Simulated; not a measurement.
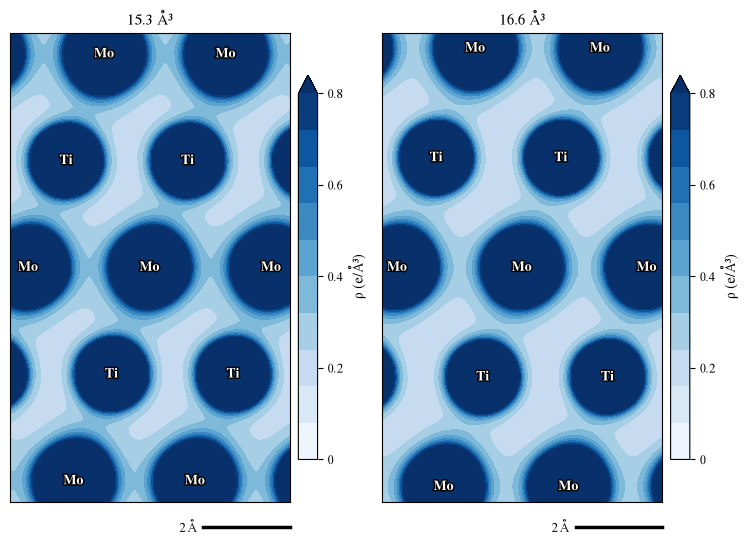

TiMo. The valence charge density (pseudo) of cells scaled evenly to different volumes (given per atom above each panel), on the (011̄) plane of each (indices in the axes of the cell below), at one length scale and on one colour scale.

A structure from a database of computed crystals, not necessarily the ambient phase.

Theory: Kohn-Sham DFT of a periodic cell, PBE, built-in PAW.

The largest cell:

```cif
data_structure
_symmetry_space_group_name_H-M 'P 1'
_symmetry_Int_Tables_number 1
_cell_length_a 2.8855
_cell_length_b 2.8855
_cell_length_c 4.3067
_cell_angle_alpha 90.000
_cell_angle_beta 90.000
_cell_angle_gamma 111.952
_cell_volume 33.26
loop_
_atom_site_label
_atom_site_type_symbol
_atom_site_fract_x
_atom_site_fract_y
_atom_site_fract_z
_atom_site_occupancy
Mo1 Mo 0.00000 0.00000 0.00000 1
Ti1 Ti 0.50000 0.50000 0.50000 1
```

| volume (Å³/atom) | Ti–Mo contact in the plane (Å) | ρ at its midpoint (e/Å³) | pressure (GPa) | 
| --- | --- | --- | --- |
| 15.35 | 2.621 | 0.360 | 7.4 | 
| 15.67 | 2.639 | ? | ? | 
| 16.63 | 2.691 | 0.323 | −6.6 | 

**Estimate the missing row, and compare with the calculation.**

Over the known rows ln ρ falls by 1.55 per Å of Ti–Mo distance (the line through the two), which gives 0.350 e/Å³ at 2.639 Å; the calculation gives 0.350 e/Å³. For the pressure, a straight line in volume between the neighbouring rows gives 3.9 GPa; the calculation gives 3.4, lower because pressure rises ever faster on compression.

Time and hardware: 3 timed runs behind this (PBE single point; inputs of 2 atoms) needed 3.1 to 4.1 s of wall time each, on one thread of Intel Xeon at 2.3 GHz. Launch command: `dft run input.yaml --threads 1 --pin off --max-ram 3584MiB --backend cpu --events-out ev --progress --plain --runs-dir out`. The hosts were shared, so the times are rough. The program was a development build.
